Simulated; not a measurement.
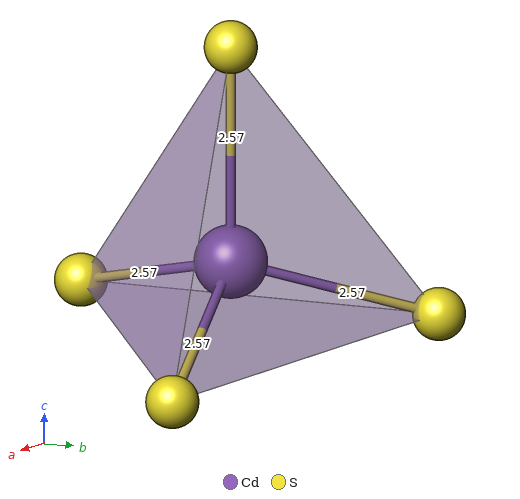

Coordination of Cd in CdS (P6_3mc); bond lengths in Å. Continuous shape measures are computed against ideal polyhedra (0 is ideal; above about 3 the distortion is strong). Source: coordinates from a relaxation with DFT, PBE, plane waves, PAW.

### Name the coordination polyhedron and say how regular it is.

CdS4: an essentially ideal tetrahedron (coordination number 4, S = 0.00; next best see-saw, S = 9.7).

The PBE relaxation behind this (4 atoms in its input) took 5.1 s of wall time on 2 threads of AMD EPYC 7R13 (Zen 3), with a peak memory of 0.58 GiB. The host was shared with other jobs. The program was a development build.
